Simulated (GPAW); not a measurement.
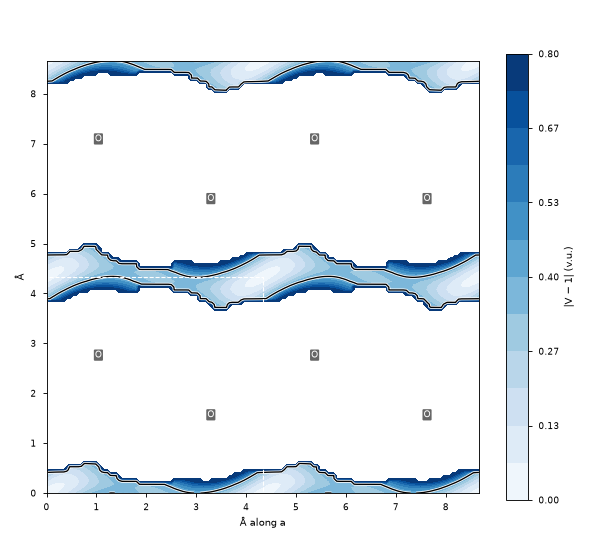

Bond-valence mismatch |V − 1| for Li+ in BPO$_{4}$ (I-4) on the section z = 0.417 (parallel to a and b; the dashed line is one cell); the black line is the 0.4 v.u. contour, and values above the scale's top are cut off.

At each point the valence sum V of a Li+ ion is computed from the anions within 5 Å (s = exp((R0 − d)/b), R0 fitted to published crystal structures with b = 0.37 Å; R0: Li+–O 1.449 Å). Points too close to the other cations are excluded (2.0 Å from P, 2.0 Å from B). Li+ is a guest here, not part of the formula. This is an empirical screen for pathways, not an energy calculation.

Origin of the cell: an entry of the Crystallography Open Database, as set up for an electronic-structure calculation.

```cif
data_structure
_symmetry_space_group_name_H-M 'I-4'
_symmetry_Int_Tables_number 82
_cell_length_a 4.3320
_cell_length_b 4.3320
_cell_length_c 6.6400
_cell_angle_alpha 90.000
_cell_angle_beta 90.000
_cell_angle_gamma 90.000
_cell_volume 124.61
loop_
_atom_site_label
_atom_site_type_symbol
_atom_site_symmetry_multiplicity
_atom_site_Wyckoff_symbol
_atom_site_fract_x
_atom_site_fract_y
_atom_site_fract_z
_atom_site_occupancy
P1 P 2 a 0.00000 0.00000 0.00000 1
O1 O 8 g 0.24000 0.63800 0.36900 1
B1 B 2 c 0.00000 0.50000 0.25000 1
```

Q: In the whole crystal, how are the regions below 0.4 v.u. connected?

A: The regions form a three-dimensional network.

Q: At which mismatch do paths open?

A: From a mismatch of about 0.20 v.u. the regions form a three-dimensional network. These are grid estimates, good to about 0.1 v.u.

Cost: the PBE single point behind this (6 atoms in its input) needed 3.1 min (wall time) on one thread of Arm Neoverse V2. The host was shared with other jobs.
